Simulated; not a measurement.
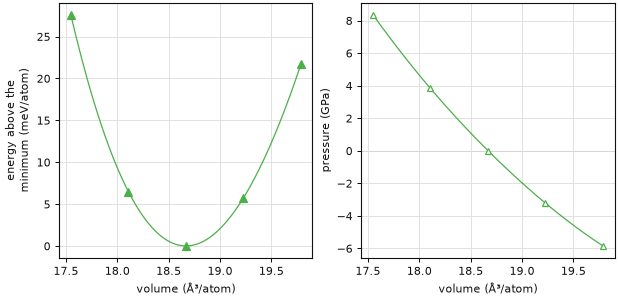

Figure. Energy above the minimum and pressure against volume for ZrGeSe, space group P4/nmm (No. 129).

A third-order Birch–Murnaghan fit gives V0 = 18.67 Å³/atom, B0 = 116 GPa and B′ = 4.9. The energy above the minimum is 27.6 meV/atom at volume 17.548 Å³/atom and 21.7 meV/atom at 19.788 Å³/atom; the lowest computed point is at volume 18.668 Å³/atom (0.0 meV/atom). The pressure falls from 8.36 GPa at volume 17.548 Å³/atom to −5.85 GPa at 19.788 Å³/atom, and changes sign near 18.67 Å³/atom. The solid is metallic at every point.

Computed with an electronic-structure code: third-order Birch-Murnaghan fit to density functional energies at scaled volumes of the given relaxed cell, shape and atoms relaxed at each volume (as far as symmetry leaves them free); energies count from the fitted minimum; plane waves with PAW datasets, Γ-centred k mesh. Level: PBEsol, no spin polarisation.

wave cutoff 420 eV; k mesh 10×10×6; occupations Gaussian; smearing width 0.1 eV.

Cell as given: a = 3.681 Å, b = 3.681 Å, c = 8.267 Å, α = 90.00°, β = 90.00°, γ = 90.00°; 6 atoms.

Input of one of the runs behind the figure:
```
crystal:
  lattice:
    - [3.69, 0.0, 0.0]
    - [0.0, 3.69, 0.0]
    - [0.0, 0.0, 8.24]
  atoms:
    - { symbol: Zr, position: [0.0, 0.5, 0.268] }
    - { symbol: Zr, position: [0.5, 0.0, 0.732] }
    - { symbol: Ge, position: [0.0, 0.0, 0.0] }
    - { symbol: Ge, position: [0.5, 0.5, 0.0] }
    - { symbol: Se, position: [0.0, 0.5, 0.618] }
    - { symbol: Se, position: [0.5, 0.0, 0.382] }
basis:
  ecutwfc: 420
kpoints:
  mp_grid: { grid: [10, 10, 6] }
hamiltonian:
  xc: pbesol
scf:
  occupations: { method: gaussian, width: 0.1 }
output:
  forces: true
  stress: true
  eigenvalues: true
relax:
  adjacent_minimum: "off"
  f_tol: 0.005
  max_steps: 80
  cell: { stress_tol: 0.05 }
```

Command:
```bash
dft run input.yaml --threads 2 --pin off --max-ram 5120MiB --backend cpu --events-out ev --progress --plain --runs-dir out
```

Wall-clock times with 6 atoms in the input, where recorded: PBEsol fixed-volume relaxation (4 runs), 53 to 74 s each; PBEsol cell relaxation, 90 s. They ran on 2 threads of Arm Neoverse V2. The times give a sense of scale, and aren't a controlled comparison. The hosts were shared, so the times are rough. The program was a development build.
